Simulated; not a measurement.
Run report: AlCr$_{2}$, single-point calculation

The run: single-point calculation of AlCr$_{2}$ (I4/mmm, 3 atoms in the cell). Method and program: DFT, LDA, PAW with the program's default frozen-core files, scalar-relativistic, spin-polarised.

The structure derives from a Materials Project entry. It belongs to a series of runs on one base structure; here: collinear moments, PAW files. Figures and captions count atoms from 1; the log counts them from 0 in places.

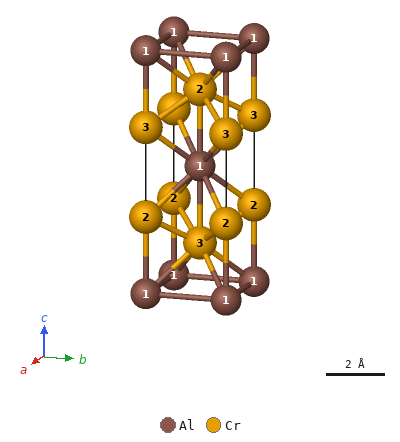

*The input geometry (ball-and-stick view of the cell 2 times as large as that of the calculation, set on its symmetry axes, seen slightly off an axis; atoms are numbered from 1 in the order of the input).*

The input:
```yaml
crystal:
  lattice:
    - [-1.465389668, 1.465389668, 4.3128422586]
    - [1.465389668, -1.465389668, 4.3128422586]
    - [1.465389668, 1.465389668, -4.3128422586]
  atoms:
    - { symbol: Al, position: [0.0, 0.0, 0.0] }
    - { symbol: Cr, position: [0.31549273, 0.31549273, 0.0], spin: 3.0 }
    - { symbol: Cr, position: [0.68450727, 0.68450727, 0.0], spin: 3.0 }
magnetization:
  spin_polarized: true
kpoints:
  mp_grid: { grid: [10, 10, 10] }
scf:
  occupations: { method: fermi_dirac, width: 0.08 }
  lower_state_search: "off"
hamiltonian:
  xc: lda
  pseudopotentials: { kind: paw }
output:
  forces: true
  stress: true
  eigenvalues: true
```

Machine: 2 threads of Arm Neoverse V1, 24 GiB of memory available, shared host.

Run as:
```bash
dft run input.yaml --threads 2 --pin off --max-ram 4096MiB --backend cpu --events-out ev --progress --plain --runs-dir out
```

Log:
```
basis.fft_grid_basis auto: the FFT boxes are laid along the combinations [[1, 0, 1], [0, 1, 1], [0, 0, 1]] of the cell's own vectors, 2.931, 2.931 and 4.785 Å long. The dense box has 20×20×32 points. Along the cell's own vectors, as sized, it would have 32×32×32, 2.56 times as many. Of the 16 symmetry operations that the crystal satisfies within crystal.symmetry.tolerance (time reversal apart; of a slab, those that keep its plane) the dense box along the cell's own vectors carries 16, and the one as laid loses 12 of those. basis.fft_grid_basis: typed keeps the cell's own vectors: state it where this run's energies or levels are differenced outside the engine with another run's, or held beside a run that keeps those vectors.
Engine: dft, aarch64-unknown-linux-gnu
Pseudopotentials: kind: paw
Pseudopotential: Al, paw, valence charge 3, recommended cutoff 420 eV (normal), Al.paw
Pseudopotential: Cr, paw, valence charge 14, recommended cutoff 420 eV (normal), Cr.paw
Functional definition: SPW92
  exchange = slater_x
  correlation = pw_c
Crystal: 3 atoms, lattice volume = 37.045 Å³
Basis set: ecut = 420 eV, 699 PW (Γ), FFT grids on a1+a3, a2+a3, a3
Bands: 23, of which v1, the nominal top of the filled ones, is band 16 counted from 1 (15 counted from 0)
Symmetry: 16 space group operations
Space group: I4/mmm (ITA 139), of the structure as read, at distance tolerance 3.3e-5 Å
Magnetic group: BNS 139.531 (UNI 1191), of the structure as read, at distance tolerance 3.3e-5 Å
k-points: 102 of 1000
Non-local potential: Al, projectors of the file, l = 0: 2, l = 1: 2, l = 2: 1
Non-local potential: Cr, projectors of the file, l = 0: 3, l = 1: 2, l = 2: 3, l = 3: 1
PAW form: soft (Blöchl's): semilocal exchange-correlation on the pseudo side does not see the compensation charge
PAW frozen core: Al, regenerated for the run's functional, and the local potential with it (the file was generated under x = pbe(κ = 0.804, μ = 0.2195149727645171), c = pbe(β = 0.06672455060314922))
PAW frozen core: Cr, regenerated for the run's functional, and the local potential with it (the file was generated under x = pbe(κ = 0.804, μ = 0.2195149727645171), c = pbe(β = 0.06672455060314922))
PAW one-centre angular grid: Al, 110 points (default); XC on 64 Gauss nodes
PAW one-centre angular grid: Cr, 590 points (default); XC on 64 Gauss nodes
Initial density: superposition of atomic densities (chi_scale 0.1, normalization cell)
Starting moments: Σ|m| = 6 μB on 2 of 3 sites
Initial wavefunctions: pseudopotential atomic-orbital guess
Functional: x = slater, c = lda
SCF iter   1: F=—  HF=-7161.118200 eV  |F-HF|=—  |Δ(HF+E_count)|=         —  Δρ=2.25e-1 (↑2.25e-1 ↓6.54e-2)  dr2=1.49e1  dr2_m=5.64e0  M=1.811 μB ∫|m|=1.929 μB  β_m=0.30  ethr=3.10e-3  ⟨swp⟩=4.1  Hψ=17301  notcnv=0
preconditioner: auto → Kerker (q_TF=auto, 2.648 Å⁻¹)  [metal: Δε(μ)=0.015 eV  Ē_g=6.735 eV  σ=0.080 eV  W_gap=0.05  n_scr=10 (ndim 8)  ℏωp=23.6 eV  f_vac=0.000  D(μ)=2.22/eV (n_scr^D=24)]
spin=Collinear: Kerker preconditioning applied to the charge; magnetization (m = ρ↑ − ρ↓) channel mixes plain (no charge-response kernel on spin).
SCF iter   2: F=—  HF=-7158.277482 eV  |F-HF|=—  |Δ(HF+E_count)|=    2.84e0  Δρ=1.43e-1 (↑1.43e-1 ↓8.73e-2)  dr2=2.19e0  dr2_m=4.24e0  M=2.140 μB ∫|m|=2.280 μB  β_m=0.30  ethr=3.10e-3  ⟨swp⟩=2.3  Hψ=10575  notcnv=0  defer=165
Mixer restart at iter 2: flushing history
spin-set hold released at iteration 2 (the charge has settled, or the pull on large starting moments outlasts its swing): the magnetisation degrees of freedom join the quasi-Newton model from the next iteration; the mixer history was flushed
SCF iter   3: F=—  HF=-7158.478147 eV  |F-HF|=—  |Δ(HF+E_count)|=   2.01e-1  Δρ=1.03e-1 (↑1.03e-1 ↓8.09e-2)  dr2=6.84e-1  dr2_m=2.73e0  M=1.774 μB ∫|m|=1.917 μB  β_m=0.65  ethr=3.10e-3  ⟨swp⟩=2.1  Hψ=7290  notcnv=0  defer=166
SCF iter   4: F=—  HF=-7159.405690 eV  |F-HF|=—  |Δ(HF+E_count)|=   9.28e-1  Δρ=4.69e-2 (↑4.69e-2 ↓1.44e-2)  dr2=4.01e-1  dr2_m=2.90e-1  M=0.648 μB ∫|m|=0.739 μB  β_m=0.64  ethr=2.21e-3  ⟨swp⟩=2.4  Hψ=8368  notcnv=0  defer=160
SCF iter   5: F=—  HF=-7159.379677 eV  |F-HF|=—  |Δ(HF+E_count)|=   2.60e-2  Δρ=1.40e-2 (↑3.73e-3 ↓1.40e-2)  dr2=7.06e-2  dr2_m=2.01e-2  M=0.195 μB ∫|m|=0.257 μB  β_m=0.82  ethr=1.29e-3  ⟨swp⟩=2.8  Hψ=9668  notcnv=0  defer=118
SCF iter   6: F=—  HF=-7159.381783 eV  |F-HF|=—  |Δ(HF+E_count)|=   2.11e-3  Δρ=4.70e-3 (↑4.70e-3 ↓2.59e-3)  dr2=1.45e-2  dr2_m=6.72e-4  M=0.048 μB ∫|m|=0.055 μB  β_m=0.85  ethr=2.28e-4  ⟨swp⟩=2.6  Hψ=8255  notcnv=0  defer=18
SCF iter   7: F=—  HF=-7159.380464 eV  |F-HF|=—  |Δ(HF+E_count)|=   1.32e-3  Δρ=2.03e-3 (↑2.03e-3 ↓8.27e-4)  dr2=2.10e-3  dr2_m=2.96e-4  M=0.032 μB ∫|m|=0.036 μB  β_m=0.93  ethr=4.68e-5  ⟨swp⟩=2.3  Hψ=7112  notcnv=0  defer=18
SCF iter   8: F=—  HF=-7159.380283 eV  |F-HF|=—  |Δ(HF+E_count)|=   1.81e-4  Δρ=5.24e-4 (↑5.24e-4 ↓3.63e-4)  dr2=4.32e-5  dr2_m=6.23e-5  M=0.014 μB ∫|m|=0.016 μB  β_m=0.93  ethr=6.77e-6  ⟨swp⟩=2.2  Hψ=5789  notcnv=0  defer=18
SCF iter   9: F=—  HF=-7159.380308 eV  |F-HF|=—  |Δ(HF+E_count)|=   2.56e-5  Δρ=1.42e-4 (↑4.44e-5 ↓1.42e-4)  dr2=5.41e-6  dr2_m=2.19e-6  M=0.003 μB ∫|m|=0.003 μB  β_m=0.97  ethr=1.39e-7  ⟨swp⟩=2.3  Hψ=6796  notcnv=0  defer=18
SCF iter  10: F=—  HF=-7159.380308 eV  |F-HF|=—  |Δ(HF+E_count)|=   2.86e-7  Δρ=1.10e-5 (↑1.10e-5 ↓1.10e-5)  dr2=2.54e-7  dr2_m=5.06e-9  M=0.000 μB ∫|m|=0.000 μB  β_m=0.98  ethr=1.75e-8  ⟨swp⟩=2.0  Hψ=6273  notcnv=0  defer=18
iter 11 did not close the SCF: its close was put off for a magnetic moment that had not settled (scf_convergence_deferred on its scf_iter line)
SCF iter  11: F=-7159.380308 eV  HF=-7159.380308 eV  |F-HF|=2.33e-8  |Δ(HF+E_count)|=   9.60e-8  Δρ=4.60e-6 (↑3.92e-6 ↓4.60e-6)  dr2=2.89e-8  dr2_m=2.06e-10  M=-0.000 μB ∫|m|=0.000 μB  β_m=0.99  ethr=3.23e-10  ⟨swp⟩=4.1  Hψ=13749  notcnv=0
SCF iter  12: F=-7159.380308 eV  HF=-7159.380308 eV  |F-HF|=4.77e-10  |Δ(HF+E_count)|=   7.92e-9  Δρ=6.62e-7 (↑6.08e-7 ↓6.62e-7)  dr2=4.38e-10  dr2_m=2.52e-11  M=-0.000 μB ∫|m|=0.000 μB  ethr=9.33e-11  ⟨swp⟩=2.0  Hψ=12898  notcnv=0
WARN: the starting moments were not kept: the SCF closed with an absolute magnetisation of 1.2e-5 μB, where they sum to 6 μB in size (2 sites). That is at most 0.1 of that sum. Measured as dr2_m measures the in/out step, that magnetisation stands 5.3e-11 eV from none, at or under the dr2_threshold of 1.0e-7 eV: it is no larger than a step whose dr2_m would equal this threshold. The system may hold no moment; this SCF shows only that its start led to no more than that. To try another start: raise the starting moments (crystal.atoms[].spin, magnetization.per_species, magnetization.initial_magnetization, or on a non-collinear deck that types none of these the spinor_matrix: blocks that start its atoms; where the total moment is fixed, keep their sum and leave initial_magnetization as it is; typed ones take the place of any that the run laid by itself, positive ones on a crystal's lanthanoids without a Hubbard term where scf.initial_density.shell_occupations: [] is typed) or, if the notice of its spin-set hold's release reads "site moments contracting" or "site moments show no strong build", lengthen the hold (scf.mixing.spin_hold: { on: { confirm: 4 } }). Each may lead to a state that holds a moment. A second SCF, from the converged charge density, with the starting moments and any scf.initial_density.shell_occupations laid on it anew, would have followed, and was not run: the deck does not ask for one (magnetization.retry_lost_moments is false, the default). To let it run, set magnetization.retry_lost_moments: true and run the deck again, where that key's refused combinations let it; where memory then withholds it, that run's warning says so.
SCF 1 converged in 12 iterations: F = -7159.380308 eV  dr2 = 4.38e-10
  greatest PAW one-centre occupation: 1.000 electrons in one spin orbital (limit 2), on the Cr atom at site 2 (counted from 0), in its partial waves of l = 0
```

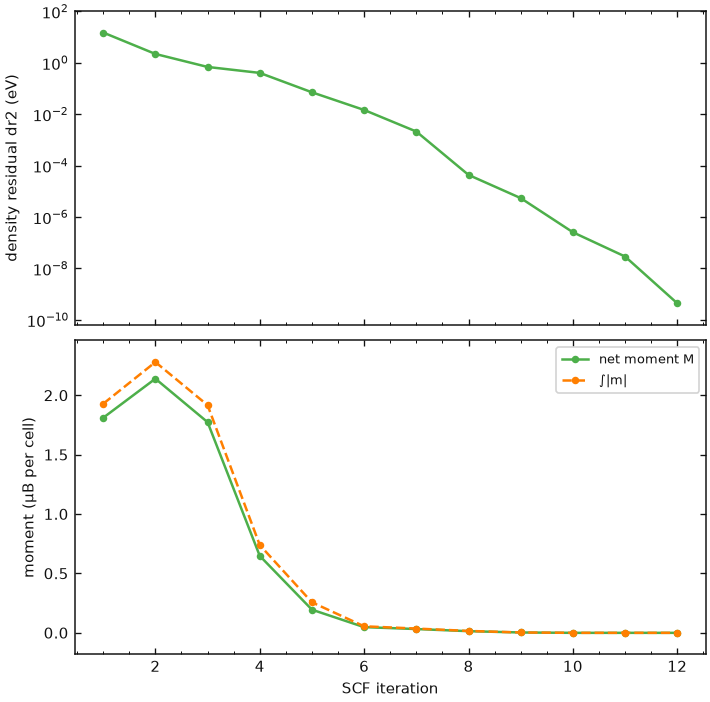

*Convergence of the self-consistent field: density residual dr2 and magnetic moment against the SCF iteration.*

The residual falls at every step. The net moment goes from 1.8 to 0.0 μB per cell, and ∫|m| falls to zero.

```
SCF converged after 12 iterations
Magnetization: -0.0000 μB (15.5000 up, 15.5000 down)
Absolute magnetization: 0.0000 μB (∫|ρ↑−ρ↓|, with the PAW one-centre terms)
Spin contamination: 0.0000 ħ² per cell (⟨S²⟩ above its minimum at these occupations)
Per-site moments (μB) at R_I (Å): [(-3.2509137685539107e-7, 1.0778500120156493), (-4.709675045517969e-6, 0.9736459807331715), (-4.70967504547892e-6, 0.9736459807331715)]
Free energy (F): -7159.380308 eV
Harris-Foulkes:  -7159.380308 eV  (|F-HF|=4.77e-10)
Internal energy: -7159.324926 eV  (E = F + TS)
E sigma→0 (E₀):  -7159.352617 eV
Entropy (-TS):   -0.055382 eV (-18.461 meV/atom)
Fermi energy:    15.114068 eV
--- Per-component energies (eV) ---
  E_band       = -361.913354
  E_kinetic    = 715.476448
  E_local      = -3432.652292  (includes V_loc(G=0)·N_el)
  E_nonlocal   = 179.728273
  E_hartree    = 1525.705923
  E_xc         = -318.826213
  E_vxc        = -387.797715  (∫ρ·V_xc dr)
  E_paw        = -2727.412836  (= ΣΔE_a)
  E_vpaw       = -488.080674  (= ΣTr[D̂ρ^β])
  E_aug_tail   = 0.000667  (compensation charges beyond the density's cutoff)
  E_ewald      = -3102.130862
  E_core_change = 0.785966  (= ΣΔE_core)
  E_smearing   = -0.055382  (= −TS)
  E_closure    = -0.000000  (closes the sum)
  Σ components = -7159.380308   (vs F -7159.380308, Δ=0.00e0)
--- Forces (eV/Å), atoms counted from 1 ---
  atom   1  Al    -0.00000000     0.00000000     0.00000000
  atom   2  Cr     0.00000000     0.00000000    -0.27145907
  atom   3  Cr     0.00000000     0.00000000     0.27145907
  max |Σ_I F_I| component: 5.55e-17 eV/Å
--- Stress (GPa, compression-positive) ---
       -8.079242       0.000000       0.000000
        0.000000      -8.079242       0.000000
        0.000000       0.000000      -8.350190
  P = ⅓ Tr σ = -8.1696 GPa (-81.696 kbar)
--- Band table (eV; the first three rows and the last of 204) ---
  k-point 0 ↑: bands = ["-55.6745", "-55.3758", "-27.4785", "-27.4785", "-27.3880", "-27.1105", "-26.9015", "-26.9015", "5.6175", "11.1456", "11.7433", "12.8642", "14.4381", "15.0763", "15.0763", "15.2947", "15.2947", "15.3717", "17.3754", "17.5707", "18.7281", "23.6803", "24.7264"]
  k-point 1 ↑: bands = ["-55.6582", "-55.3877", "-27.5007", "-27.4720", "-27.4115", "-27.0717", "-26.9419", "-26.9020", "5.9818", "11.2931", "11.9302", "12.8911", "14.0244", "14.3190", "14.9763", "15.0465", "15.7661", "16.1949", "17.2924", "17.7768", "18.6646", "22.1977", "23.2861"]
  k-point 2 ↑: bands = ["-55.6153", "-55.4189", "-27.5586", "-27.4804", "-27.4344", "-27.0397", "-26.9908", "-26.9035", "7.0123", "11.7613", "12.4610", "12.8126", "13.3593", "13.8508", "14.3934", "14.9873", "15.9900", "16.7075", "16.9843", "18.7669", "18.8299", "20.9876", "21.6411"]
  k-point 101 ↓: bands = ["-55.6724", "-55.3779", "-27.4806", "-27.4806", "-27.3592", "-27.1415", "-26.8992", "-26.8992", "6.9966", "8.7621", "11.5448", "12.4979", "14.4754", "14.7559", "14.7559", "15.8100", "15.9654", "15.9654", "16.2842", "17.5109", "21.9113", "21.9113", "23.5901"]
```

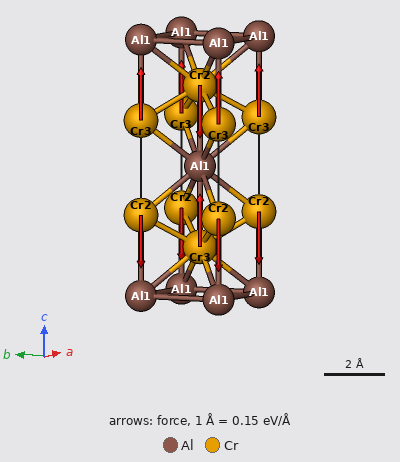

*Forces on the atoms as red arrows (ball-and-stick view of the cell 2 times as large as that of the calculation, set on its symmetry axes, seen at an oblique angle; atoms are numbered from 1 in the order of the input).*

The largest act on Cr2, Cr3 (0.27 eV/Å). The geometry is not a stationary point of this energy.

Summary:

- outcome: converged
- space group (tolerance 0.01 Å): I4/mmm (139)
- electrons treated: 31
- free energy: −7159.3803 eV
- Fermi energy: 15.114 eV
- net moment of the cell: 0.00 μB
- integrated absolute moment: 0.00 μB
- pressure: −8.17 GPa
- largest force (length of the vector): 0.271 eV/Å
- wall time: 6.7 s (CPU time 13 s)
- peak memory: 0.4 GiB

Notes:

The program warns: some starting moments were not kept. The cell is under a tension of 8.2 GPa at this level, so it is not at its equilibrium volume.
